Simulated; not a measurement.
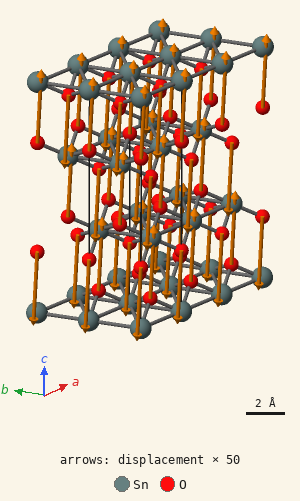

A relaxation of solid SnO2 (a generated structure, set up in C2/m) (coarse preliminary run). The starting structure is drawn; orange arrows show the displacements (the part carried along by the change of the cell is left out), magnified 50 times.

A ball-and-stick model of the conventional cell (3 times the calculation's cell), repeated 3 × 2 × 1 with one cell outlined, seen from a free direction. Lengths and directions refer to the drawn axes.

Case: Ni → Sn on all its sites, cell and atoms relaxed.

Computed with DFT PBE+D3(BJ), scalar-relativistic, plane waves, PAW.

Input file:
```yaml
crystal:
  lattice:
    - [2.5245981242, -1.4575950709, -0.0003974763]
    - [2.5245981242, 1.4575950709, -0.0003974763]
    - [-1.6653302885, 0.0, 4.6432031748]
  atoms:
    - { symbol: Sn, position: [0.0, 0.0, 0.0] }
    - { symbol: O, position: [0.7359720342, 0.7359720342, 0.2101184395] }
    - { symbol: O, position: [0.2640279658, 0.2640279658, 0.7898815605] }
basis:
  ecutwfc: 420
kpoints:
  mp_grid: { grid: [8, 8, 4] }
hamiltonian:
  xc: pbe
  dispersion: d3bj
scf:
  occupations: { method: gaussian, width: 0.1 }
output:
  forces: true
  stress: true
  eigenvalues: true
relax:
  adjacent_minimum: "off"
  f_tol: 0.05
  max_steps: 60
  cell: { stress_tol: 0.5 }
```

Run as
```bash
dft run input.yaml --threads 1 --pin off --max-ram 1331MiB --backend cpu --events-out ev --progress --plain --runs-dir out
```

Atoms of which element are displaced furthest, and by how much?

Oxygen: up to 0.089 Å, against 0.000 Å for tin.

What did the optimiser do to the structure, and how much energy did it gain?

The energy falls by 564 meV per atom in 7 accepted moves (10 points after the start). Largest force component: 3.9 eV/Å at the start, 0.00057 eV/Å at the end. The pressure goes from 65.80 to −0.02 GPa. The SCF was repeated 3 times at an unchanged geometry on a basis and grid sized afresh for the cell, which shifted the energy by 26.9 meV per atom at most. The largest moves relative to the cell, 0.089 Å, are those of O2 and O3. O3 goes along −c. Sn stays in place. The volume changes by +14.1 %, with a = b 2.915 → 3.237 Å (+11.1 %), c 13.929 → 12.883 Å (−7.5 %), α 90.2° → 90.0°, β 89.8° → 90.0°. Among the contacts that change: Sn1–Sn1 2.915 → 3.237 Å, Sn1–O2 1.945 → 2.116 Å. Among the angles between lasting bonds that change: Sn1–O2–Sn1 97.1° → 99.8°, O2–Sn1–O2 97.1° → 99.8°, O2–Sn1–O3 82.9° → 80.2°. The space group (tolerance 0.01 Å) goes from C2/m (No. 12) to R-3m (No. 166). The run took about 40 core-seconds on a shared host.
